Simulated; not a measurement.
System: Co (slab).

Input

```
crystal:
  lattice:
    - [2.4564223054, 0.0, 0.0]
    - [-1.2282111527, 2.1273241189, 0.0]
    - [0.0, 0.0, 20.9694136133]
  atoms:
    - { symbol: Co, position: [0.3333333333, 0.6666666667, 0.4053522982], spin: 1.8 }
    - { symbol: Co, position: [0.6666666667, 0.3333333333, 0.5], spin: 1.8 }
    - { symbol: Co, position: [0.3333333333, 0.6666666667, 0.5946477018], spin: 1.8 }
basis:
  ecutwfc: 420
kpoints:
  mp_grid: { grid: [12, 12, 1] }
hamiltonian:
  xc: pbesol
scf:
  occupations: { method: gaussian, width: 0.1 }
output:
  forces: true
  eigenvalues: true
  populations: true
  write_density: true
  write_potential: true
  elf: true
  volumetric_format: npy
magnetization:
  spin_polarized: true
relax:
  adjacent_minimum: "off"
  f_tol: 0.03
  max_steps: 70
  constraints: [{ sites: [0] }]
efield:
  axis: 3
  dipole_correction: true
  ramp_width: 0.04
```

Launched as:

```sh
dft run input.yaml --threads 1 --pin off --max-ram 2560MiB --backend cpu --events-out ev --progress --plain --runs-dir out
```

The fields are those of the relaxed geometry.

Spin-polarised.

Theory: DFT PBEsol, scalar-relativistic, plane waves, PAW.

**What can the converged valence pseudo-density, electron localisation function and spin density tell about the bonding?**

Co–Co (2.46 Å): ρ at the midpoint is about 0.36 e/Å³; the ELF is about 0.25 at the midpoint (no shared electron pair shows on this line).
The largest spin moments sit on Co: +1.8 μB (×3) in one cell of 3 atoms: parallel main moments (a ferromagnetic arrangement) in this solution. The cell of the calculation (3 atoms) carries 5.1 μB of net spin moment.

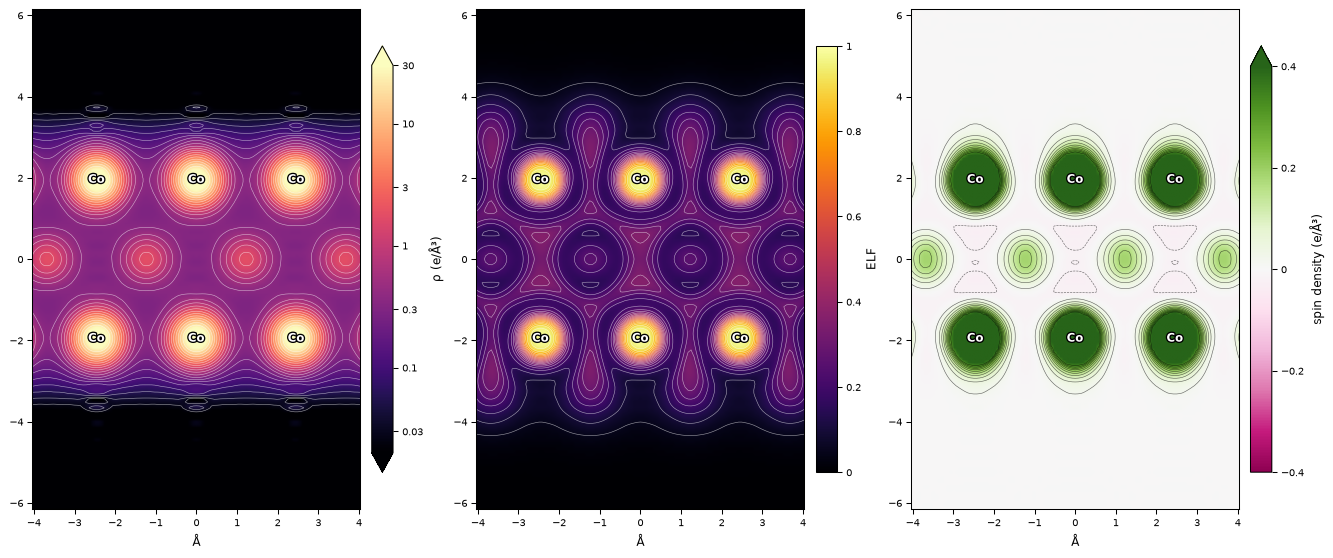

Computed valence pseudo-density, electron localisation function and spin density on the (11̄0) plane of the calculation cell, a cut from vacuum to vacuum, in this order. Atoms just off the plane (Co, 0.7 Å away) can leave unmarked features too.

Time and hardware: a run of the PBEsol relaxation behind this (3 atoms in its input) took 34 s of wall time on one thread of Intel Xeon 6975P-C (Granite Rapids), with a peak memory of 0.47 GiB. The host was shared, so the time is rough. The program was a development build.
